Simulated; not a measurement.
# Bi (I4/mcm): equation of state

How stiff is Bi in PBEsol, and what volume does it want? The cell is scaled to several volumes.

Everything below comes from runs of the program. Logs are shortened: lines on timing, memory, paths and dates and some standing lists are left out, and cuts for length are marked.

## Step 1: Starting point

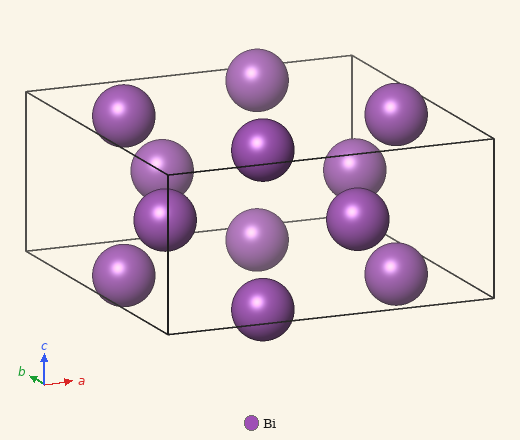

The structure, seen slightly off an axis (bismuth purple).

This isn't the form of Bi at room conditions, which is rhombohedral.

## Step 2: Single point, PBEsol, 38.45 Å³/atom (volume scaled by 0.94)

input.yaml

```yaml
crystal:
  lattice:
    - [-4.3589113281, 4.3589113281, 2.0234644129]
    - [4.3589113281, -4.3589113281, 2.0234644129]
    - [4.3589113281, 4.3589113281, -2.0234644129]
  atoms:
    - { symbol: Bi, position: [0.1456555, 0.3543445, 0.5] }
    - { symbol: Bi, position: [0.8543445, 0.6456555, 0.5] }
    - { symbol: Bi, position: [0.6456555, 0.1456555, 0.791311] }
    - { symbol: Bi, position: [0.3543445, 0.8543445, 0.208689] }
hamiltonian:
  xc: pbesol
  pseudopotentials: { kind: paw }
kpoints:
  mp_grid: { grid: [7, 7, 7] }
scf:
  occupations: { method: fermi_dirac, width: 0.05 }
output:
  forces: true
  stress: true
  eigenvalues: true
```

Potentials or basis: built-in PAW.

The run is started by

```
$ dft run input.yaml --threads 2 --pin off --max-ram 5632MiB --backend cpu --events-out ev --progress --plain --runs-dir out
```

Standard output:

```text
Warning: RAYON_NUM_THREADS=2 ignored (pool sized by the plan → 2); use --threads N
Engine: dft, x86_64-unknown-linux-gnu
Pseudopotentials: kind: paw
Pseudopotential: Bi, paw, valence charge 15, recommended cutoff 420 eV (normal), Bi.paw
Functional definition: PBEsol
  exchange = pbesol_x
  correlation = pbesol_c
Crystal: 4 atoms, lattice volume = 153.784 Å³
Basis set: ecut = 420 eV, 3003 PW (Γ), exchange–correlation on 90×90×90 points (8 copies of the dense FFT grid, shifted against one another)
Bands: 36, of which v1, the nominal top of the filled ones, is band 30 counted from 1 (29 counted from 0)
Symmetry: 16 space group operations
Space group: I4/mcm (ITA 140), of the structure as read, at distance tolerance 5.4e-5 Å
k-points: 40 of 343
Non-local potential: Bi, projectors of the file, l = 0: 2, l = 1: 2, l = 2: 2, l = 3: 2
PAW form: soft (Blöchl's): semilocal exchange-correlation on the pseudo side does not see the compensation charge
PAW frozen core: Bi, regenerated for the run's functional, and the local potential with it (the file was generated under x = pbe(κ = 0.804, μ = 0.2195149727645171), c = pbe(β = 0.06672455060314922))
PAW one-centre angular grid: Bi, 590 points (default); XC on 64 Gauss nodes
Initial density: superposition of atomic densities (neutral atoms: chi_scale 0, normalization atom), corrected by the library's trained network
Initial wavefunctions: pseudopotential atomic-orbital guess
Functional: x = pbesol(κ = 0.804, μ = 0.12345679012345678), c = pbesol(β = 0.046)
SCF iter   1: F=—  HF=-48967.144532 eV  |F-HF|=—  |Δ(HF+E_count)|=         —  Δρ=1.90e-3  dr2=3.70e-3  ethr=1.77e-3  ⟨swp⟩=7.1  Hψ=6131  notcnv=0
preconditioner: auto → LDOS  [metal: Δε(μ)=0.038 eV  Ē_g=19.325 eV  σ=0.050 eV  W_gap=0.19  n_scr=44 (ndim 8)  ℏωp=23.2 eV  f_vac=0.140  D(μ)=3.51/eV (n_scr^D=16)  β→1.0]
SCF iter   2: F=—  HF=-48967.146474 eV  |F-HF|=—  |Δ(HF+E_count)|=   1.94e-3  Δρ=6.68e-4  dr2=5.22e-4  ethr=6.17e-6  ⟨swp⟩=2.5  Hψ=3116  notcnv=0  defer=6
SCF iter   3: F=—  HF=-48967.146346 eV  |F-HF|=—  |Δ(HF+E_count)|=   1.27e-4  Δρ=2.15e-4  dr2=6.03e-5  ethr=8.71e-7  ⟨swp⟩=2.0  Hψ=2628  notcnv=0  defer=6
SCF iter   4: F=—  HF=-48967.146205 eV  |F-HF|=—  |Δ(HF+E_count)|=   1.41e-4  Δρ=4.87e-5  dr2=3.45e-6  ethr=1.01e-7  ⟨swp⟩=2.0  Hψ=2627  notcnv=0  defer=6
SCF iter   5: F=—  HF=-48967.146206 eV  |F-HF|=—  |Δ(HF+E_count)|=   7.83e-7  Δρ=1.46e-5  dr2=4.68e-7  ethr=5.76e-9  ⟨swp⟩=2.0  Hψ=2634  notcnv=0  defer=6
SCF iter   6: F=-48967.146206 eV  HF=-48967.146206 eV  |F-HF|=4.38e-9  |Δ(HF+E_count)|=   4.22e-8  Δρ=2.95e-6  dr2=1.58e-8  ethr=1.67e-10  ⟨swp⟩=7.8  Hψ=6626  notcnv=0
SCF 1 converged in 6 iterations: F = -48967.146206 eV  dr2 = 1.58e-8
SCF converged after 6 iterations
Free energy (F): -48967.146206 eV
Harris-Foulkes:  -48967.146206 eV  (|F-HF|=4.38e-9)
Internal energy: -48967.118004 eV  (E = F + TS)
E sigma→0 (E₀):  -48967.132105 eV
Entropy (-TS):   -0.028202 eV (-7.050 meV/atom)
Fermi energy:    8.541372 eV
--- Per-component energies (eV) ---
  E_band       = -513.975881
  E_kinetic    = 1211.617797
  E_local      = -7295.439128  (includes V_loc(G=0)·N_el)
  E_nonlocal   = 2246.610389
  E_hartree    = 2524.171467
  E_xc         = -601.240226
  E_vxc        = -576.726430  (∫ρ·V_xc dr)
  E_paw        = -42037.638067  (= ΣΔE_a)
  E_vpaw       = -1148.384446  (= ΣTr[D̂ρ^β])
  E_aug_tail   = -0.001837  (compensation charges beyond the density's cutoff)
  E_ewald      = -5015.557409
  E_core_change = 0.359009  (= ΣΔE_core)
  E_smearing   = -0.028202  (= −TS)
  E_closure    = -0.000000  (closes the sum)
  Σ components = -48967.146206   (vs F -48967.146206, Δ=0.00e0)
--- Forces (eV/Å), atoms counted from 1 ---
  atom   1  Bi    -0.06085581     0.06085581    -0.00000000
  atom   2  Bi     0.06085581    -0.06085581     0.00000000
  atom   3  Bi     0.06085581     0.06085581    -0.00000000
  atom   4  Bi    -0.06085581    -0.06085581     0.00000000
  max |Σ_I F_I| component: 4.16e-17 eV/Å
--- Stress (GPa, compression-positive) ---
        0.518852       0.000000       0.000000
        0.000000       0.518852       0.000000
        0.000000       0.000000       0.928334
  P = ⅓ Tr σ = 0.6553 GPa (6.553 kbar)
--- Band table (eV; the first three rows and the last of 40) ---
  k-point 0: bands = ["-14.4107", "-14.4107", "-14.3818", "-14.3591", "-14.3591", "-14.3575", "-14.3261", "-14.3222", "-14.2813", "-14.2477", "-14.2395", "-14.2395", "-14.1970", "-14.1941", "-14.1941", "-14.1862", "-14.1862", "-14.1470", "-14.1435", "-14.0707", "-4.9030", "-1.8430", "-1.4225", "-1.4225", "3.8466", "6.6415", "7.2520", "7.2520", "7.9061", "8.1586", "8.4921", "8.4921", "11.5984", "11.6105", "11.6105", "12.4482"]
  k-point 1: bands = ["-14.4191", "-14.4122", "-14.3791", "-14.3689", "-14.3568", "-14.3466", "-14.3273", "-14.3166", "-14.2869", "-14.2494", "-14.2363", "-14.2333", "-14.2015", "-14.1988", "-14.1867", "-14.1861", "-14.1828", "-14.1501", "-14.1400", "-14.0752", "-4.8476", "-2.2321", "-1.4158", "-1.1280", "4.0599", "6.2584", "7.0999", "7.5852", "7.6983", "8.2244", "8.4887", "8.9620", "11.2119", "11.5949", "12.1773", "12.5674"]
  k-point 2: bands = ["-14.4345", "-14.4149", "-14.3769", "-14.3734", "-14.3506", "-14.3361", "-14.3293", "-14.3078", "-14.2980", "-14.2532", "-14.2325", "-14.2204", "-14.2081", "-14.2033", "-14.1860", "-14.1807", "-14.1668", "-14.1584", "-14.1337", "-14.0880", "-4.6990", "-2.7569", "-1.4005", "-0.8388", "4.6239", "5.8251", "6.7734", "7.2384", "8.2700", "8.2846", "8.4810", "9.7357", "10.8668", "11.6386", "12.5358", "12.7964"]
  k-point 39: bands = ["-14.5023", "-14.3964", "-14.3557", "-14.3365", "-14.3306", "-14.3264", "-14.3198", "-14.3094", "-14.2997", "-14.2587", "-14.2568", "-14.2521", "-14.2177", "-14.2009", "-14.1801", "-14.1787", "-14.1691", "-14.1238", "-14.1206", "-14.1144", "-4.0180", "-3.1272", "-3.0079", "0.5059", "4.7203", "6.5334", "6.5567", "6.9325", "8.0599", "9.6882", "9.9592", "10.0440", "10.5583", "10.7509", "11.0639", "11.4774"]
```

It took 6.1 s on 2 threads of AMD EPYC 7R43 (Zen 3), shared host; peak memory 0.57 GiB.

What came out:

```
Free energy            : -48967.1462 eV
Pressure               : 0.7 GPa
Largest force          : 0.086 eV/Å
Band gap on the k mesh : none (metal or under the smearing width)
```

Caveat: spin-orbit coupling is left out, which moves the levels of the heavy elements.

## Step 3: Single point, PBEsol, 39.26 Å³/atom (volume scaled by 0.96)

input.yaml, as its differences from that of step 2:

```diff
@@ -2,5 +2,5 @@
   lattice:
-    - [-4.3589113281, 4.3589113281, 2.0234644129]
-    - [4.3589113281, -4.3589113281, 2.0234644129]
-    - [4.3589113281, 4.3589113281, -2.0234644129]
+    - [-4.3896088981, 4.3896088981, 2.0377146318]
+    - [4.3896088981, -4.3896088981, 2.0377146318]
+    - [4.3896088981, 4.3896088981, -2.0377146318]
   atoms:
```

Potentials or basis: built-in PAW.

The run is started by

```
$ dft run input.yaml --threads 2 --pin off --max-ram 5632MiB --backend cpu --events-out ev --progress --plain --runs-dir out
```

Wall time 6.5 s (2 threads of AMD EPYC 7R43 (Zen 3), shared host); peak memory 0.57 GiB.

Results (log left out):

```yaml
Free_energy: -48967.1501 eV
Pressure: -0.3 GPa
Largest_force: 0.010 eV/Å
Band_gap_on_the_k_mesh: none (metal or under the smearing width)
```

Caveat: spin-orbit coupling is left out, which moves the levels of the heavy elements.

## Step 4: Single point, PBEsol, 40.08 Å³/atom (volume scaled by 0.98)

input.yaml, as its differences from that of step 3:

```diff
@@ -2,5 +2,5 @@
   lattice:
-    - [-4.3896088981, 4.3896088981, 2.0377146318]
-    - [4.3896088981, -4.3896088981, 2.0377146318]
-    - [4.3896088981, 4.3896088981, -2.0377146318]
+    - [-4.4198830196, 4.4198830196, 2.0517682803]
+    - [4.4198830196, -4.4198830196, 2.0517682803]
+    - [4.4198830196, 4.4198830196, -2.0517682803]
   atoms:
```

The run is started by

```
$ dft run input.yaml --threads 2 --pin off --max-ram 5632MiB --backend cpu --events-out ev --progress --plain --runs-dir out
```

Run time: 6 s. Hardware: 2 threads of AMD EPYC 7R43 (Zen 3), shared host; peak memory 0.59 GiB.

Results (log left out):

```
Free energy            : -48967.1365 eV
Pressure               : -1.1 GPa
Largest force          : 0.059 eV/Å
Band gap on the k mesh : none (metal or under the smearing width)
```

Caveat: spin-orbit coupling is left out, which moves the levels of the heavy elements.

## Step 5: Single point, PBEsol, 40.90 Å³/atom

input.yaml, as its differences from that of step 4:

```diff
@@ -2,5 +2,5 @@
   lattice:
-    - [-4.4198830196, 4.4198830196, 2.0517682803]
-    - [4.4198830196, -4.4198830196, 2.0517682803]
-    - [4.4198830196, 4.4198830196, -2.0517682803]
+    - [-4.449748, 4.449748, 2.065632]
+    - [4.449748, -4.449748, 2.065632]
+    - [4.449748, 4.449748, -2.065632]
   atoms:
```

Potentials or basis: built-in PAW.

The run is started by

```
$ dft run input.yaml --threads 2 --pin off --max-ram 5632MiB --backend cpu --events-out ev --progress --plain --runs-dir out
```

Standard output:

```text
Warning: RAYON_NUM_THREADS=2 ignored (pool sized by the plan → 2); use --threads N
Engine: dft, x86_64-unknown-linux-gnu
Pseudopotentials: kind: paw
Pseudopotential: Bi, paw, valence charge 15, recommended cutoff 420 eV (normal), Bi.paw
Functional definition: PBEsol
  exchange = pbesol_x
  correlation = pbesol_c
Crystal: 4 atoms, lattice volume = 163.600 Å³
Basis set: ecut = 420 eV, 3187 PW (Γ), exchange–correlation on 90×90×90 points (8 copies of the dense FFT grid, shifted against one another)
Bands: 36, of which v1, the nominal top of the filled ones, is band 30 counted from 1 (29 counted from 0)
Symmetry: 16 space group operations
Space group: I4/mcm (ITA 140), of the structure as read, at distance tolerance 5.5e-5 Å
k-points: 40 of 343
Non-local potential: Bi, projectors of the file, l = 0: 2, l = 1: 2, l = 2: 2, l = 3: 2
PAW form: soft (Blöchl's): semilocal exchange-correlation on the pseudo side does not see the compensation charge
[... 31 lines left out ...]
  E_aug_tail   = -0.001859  (compensation charges beyond the density's cutoff)
  E_ewald      = -4913.170365
  E_core_change = 0.359009  (= ΣΔE_core)
  E_smearing   = -0.027212  (= −TS)
  E_closure    = 0.000000  (closes the sum)
  Σ components = -48967.107184   (vs F -48967.107184, Δ=0.00e0)
--- Forces (eV/Å), atoms counted from 1 ---
  atom   1  Bi     0.08645803    -0.08645803     0.00000000
  atom   2  Bi    -0.08645803     0.08645803     0.00000000
  atom   3  Bi    -0.08645803    -0.08645803     0.00000000
  atom   4  Bi     0.08645803     0.08645803     0.00000000
  max |Σ_I F_I| component: 2.78e-17 eV/Å
--- Stress (GPa, compression-positive) ---
       -1.649583       0.000000       0.000000
        0.000000      -1.649583       0.000000
        0.000000       0.000000      -2.072660
  P = ⅓ Tr σ = -1.7906 GPa (-17.906 kbar)
--- Band table (eV; the first three rows and the last of 40) ---
  k-point 0: bands = ["-15.1511", "-15.1511", "-15.1272", "-15.1055", "-15.1055", "-15.1033", "-15.0804", "-15.0760", "-15.0430", "-15.0150", "-15.0089", "-15.0089", "-14.9768", "-14.9729", "-14.9729", "-14.9651", "-14.9651", "-14.9326", "-14.9318", "-14.8711", "-5.3113", "-2.5400", "-2.1674", "-2.1674", "3.3571", "5.9734", "6.4727", "6.4727", "7.1449", "7.3057", "7.6872", "7.6872", "10.6980", "10.6980", "10.8796", "11.3962"]
  k-point 1: bands = ["-15.1575", "-15.1523", "-15.1250", "-15.1132", "-15.1037", "-15.0950", "-15.0808", "-15.0721", "-15.0476", "-15.0165", "-15.0066", "-15.0036", "-14.9797", "-14.9767", "-14.9666", "-14.9651", "-14.9630", "-14.9351", "-14.9290", "-14.8748", "-5.2597", "-2.8886", "-2.1625", "-1.9019", "3.5457", "5.6130", "6.3375", "6.8443", "6.8884", "7.3736", "7.6841", "8.1269", "10.3473", "10.6701", "11.3682", "11.5096"]
  k-point 2: bands = ["-15.1694", "-15.1545", "-15.1204", "-15.1201", "-15.0989", "-15.0870", "-15.0811", "-15.0659", "-15.0566", "-15.0198", "-15.0042", "-14.9930", "-14.9842", "-14.9806", "-14.9650", "-14.9616", "-14.9500", "-14.9418", "-14.9238", "-14.8854", "-5.1215", "-3.3604", "-2.1514", "-1.6382", "4.0417", "5.2180", "6.0482", "6.5206", "7.4051", "7.4530", "7.6774", "8.8491", "9.9502", "10.6776", "11.7210", "11.7221"]
  k-point 39: bands = ["-15.2250", "-15.1366", "-15.1062", "-15.0866", "-15.0850", "-15.0795", "-15.0762", "-15.0656", "-15.0575", "-15.0253", "-15.0231", "-15.0188", "-14.9922", "-14.9764", "-14.9615", "-14.9598", "-14.9513", "-14.9148", "-14.9127", "-14.9077", "-4.4845", "-3.6997", "-3.5858", "-0.5006", "4.2044", "5.8529", "5.8641", "6.2242", "7.1858", "8.7506", "9.0535", "9.0646", "9.6160", "9.8098", "10.0834", "10.6222"]
```

Wall time 6.7 s (2 threads of AMD EPYC 7R43 (Zen 3), shared host); peak memory 0.55 GiB.

Results:

- Free energy: -48967.1072 eV
- Pressure: -1.8 GPa
- Largest force: 0.122 eV/Å
- Band gap on the k mesh: none (metal or under the smearing width)

Caveat: spin-orbit coupling is left out, which moves the levels of the heavy elements.

## Step 6: Single point, PBEsol, 41.72 Å³/atom (volume scaled by 1.02)

input.yaml, as its differences from that of step 5:

```diff
@@ -2,5 +2,5 @@
   lattice:
-    - [-4.449748, 4.449748, 2.065632]
-    - [4.449748, -4.449748, 2.065632]
-    - [4.449748, 4.449748, -2.065632]
+    - [-4.4792173886, 4.4792173886, 2.0793120808]
+    - [4.4792173886, -4.4792173886, 2.0793120808]
+    - [4.4792173886, 4.4792173886, -2.0793120808]
   atoms:
```

Potentials or basis: built-in PAW.

The run is started by

```
$ dft run input.yaml --threads 2 --pin off --max-ram 5632MiB --backend cpu --events-out ev --progress --plain --runs-dir out
```

Wall time 6.7 s (2 threads of AMD EPYC 7R43 (Zen 3), shared host); peak memory 0.59 GiB.

Results (log left out):

```yaml
Free_energy: -48967.0639 eV
Pressure: -2.4 GPa
Largest_force: 0.180 eV/Å
Band_gap_on_the_k_mesh: none (metal or under the smearing width)
```

Caveat: spin-orbit coupling is left out, which moves the levels of the heavy elements.

## Step 7: Single point, PBEsol, 42.54 Å³/atom (volume scaled by 1.04)

input.yaml, as its differences from that of step 6:

```diff
@@ -2,5 +2,5 @@
   lattice:
-    - [-4.4792173886, 4.4792173886, 2.0793120808]
-    - [4.4792173886, -4.4792173886, 2.0793120808]
-    - [4.4792173886, 4.4792173886, -2.0793120808]
+    - [-4.5083040308, 4.5083040308, 2.0928144856]
+    - [4.5083040308, -4.5083040308, 2.0928144856]
+    - [4.5083040308, 4.5083040308, -2.0928144856]
   atoms:
```

The run is started by

```
$ dft run input.yaml --threads 2 --pin off --max-ram 5632MiB --backend cpu --events-out ev --progress --plain --runs-dir out
```

It took 6.5 s on 2 threads of AMD EPYC 7R43 (Zen 3), shared host; peak memory 0.58 GiB.

The run converged. Its results:

* Free energy: -48967.0081 eV
* Pressure: -3.0 GPa
* Largest force: 0.232 eV/Å
* Band gap on the k mesh: none (metal or under the smearing width)

Caveat: spin-orbit coupling is left out, which moves the levels of the heavy elements.

## Step 8: Single point, PBEsol, 43.35 Å³/atom (volume scaled by 1.06)

input.yaml, as its differences from that of step 7:

```diff
@@ -2,5 +2,5 @@
   lattice:
-    - [-4.5083040308, 4.5083040308, 2.0928144856]
-    - [4.5083040308, -4.5083040308, 2.0928144856]
-    - [4.5083040308, 4.5083040308, -2.0928144856]
+    - [-4.5370201173, 4.5370201173, 2.1061448736]
+    - [4.5370201173, -4.5370201173, 2.1061448736]
+    - [4.5370201173, 4.5370201173, -2.1061448736]
   atoms:
@@ -21 +21,5 @@
   eigenvalues: true
+  write_density: true
+  write_potential: true
+  elf: true
+  volumetric_format: npy
```

The run is started by

```
$ dft run input.yaml --threads 2 --pin off --max-ram 5632MiB --backend cpu --events-out ev --progress --plain --runs-dir out
```

It took 9.1 s on 2 threads of AMD EPYC 7R43 (Zen 3), shared host; peak memory 0.6 GiB.

It converged, with:

```
Free energy            : -48966.9411 eV
Pressure               : -3.5 GPa
Largest force          : 0.279 eV/Å
Band gap on the k mesh : none (metal or under the smearing width)
```

Caveat: spin-orbit coupling is left out, which moves the levels of the heavy elements.

## Step 9: Equation of state, PBEsol

Potentials or basis: built-in PAW.

No new run: the results of the series are fitted here.

What came out:

* Equilibrium volume: 39.03 Å³/atom
* Bulk modulus at fixed shape and positions: 42 GPa
* Pressure derivative of the bulk modulus: 4.4

Energy against volume, from the lowest point:
```tsv
volume (Å³/atom)	energy (meV/atom)
38.446	0.98
39.264	0.00
40.082	3.41
40.900	10.74
41.718	21.56
42.536	35.51
43.354	52.25
```

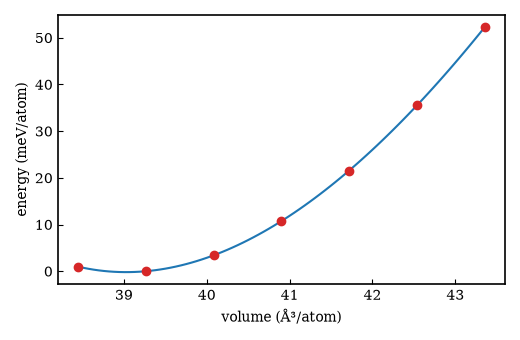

The points and the Birch-Murnaghan fit.

Caveat: the cell was scaled at fixed shape and fractional positions, which overstates the stiffness of a crystal with free parameters, most of all of layers and chains; spin-orbit coupling is left out, which moves the levels of the heavy elements.
